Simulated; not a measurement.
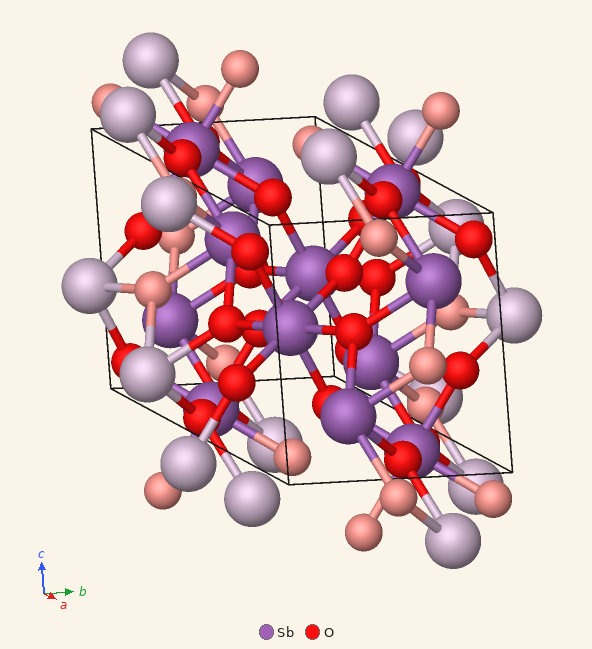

Ball-and-stick model, viewed slightly off an axis. The conventional unit cell is drawn as a box. Atoms just outside the outline that bond to atoms inside are added, in fainter colours.

SbO2, space group C2/c (No. 15), a = 12.125 Å, b = 4.864 Å, c = 5.405 Å, α = 90.00°, β = 104.22°, γ = 90.00°. Starting structure: a structure listed in the Materials Project. Earlier steps of the study may have refined or changed the cell and positions. It was run through an electronic-structure code as a DFT input.

This one geometry was computed with an electronic-structure code (DFT, plane waves, PAW) at five levels of theory: PBE with spin-orbit coupling, PBE, PBE0, HSE06 and r2SCAN. It was relaxed beforehand with r2SCAN.

**Which level gives the highest pressure at this volume, and what does that say about its equilibrium volume?**

Highest: PBE with spin-orbit coupling (7.2 GPa) and PBE (7.2 GPa), which points to the largest equilibrium volume. Lowest, with the smallest volume: PBE0 (-1.6 GPa) and HSE06 (-1.5 GPa). Levels within 0.5 GPa of each other can't be told apart.

**How does the band gap change with the level of theory?**

PBE with spin-orbit coupling: a gap of 2.36 eV, indirect; PBE: a gap of 2.38 eV, indirect; r2SCAN: a gap of 2.82 eV, indirect; HSE06: a gap of 3.51 eV, indirect; PBE0: a gap of 4.23 eV, indirect.

**Collect the results in a table.**

| level | cutoff (eV) | k-mesh of the run's cell | gap (eV) | pressure (GPa) |
| --- | --- | --- | --- | --- |
| PBE with spin-orbit coupling | 420 | 6×6×6 | 2.36 | 7.2 |
| PBE | 420 | 6×6×6 | 2.38 | 7.2 |
| PBE0 | 420 | 4×4×4 | 4.23 | -1.6 |
| HSE06 | 420 | 4×4×4 | 3.51 | -1.5 |
| r2SCAN | 500 | 6×6×6 | 2.82 | 0.0 |

Gaps are taken on the k-mesh, the band path or extra points of each run.

Run times: 5 timed runs behind this (inputs of 12 atoms) took 20 s to 2.2 min of wall time each (median 40 s), on one NVIDIA H100 GPU, with 2 threads of AMD EPYC 7R13 (Zen 3). For example: PBE band structure, 20 s; r2SCAN single point, 25 s; HSE06 single point, 2.1 min; PBE0 single point, 2.2 min. Each time covers all that its run computed. The hosts were shared, so the times are rough. The program was a development build.
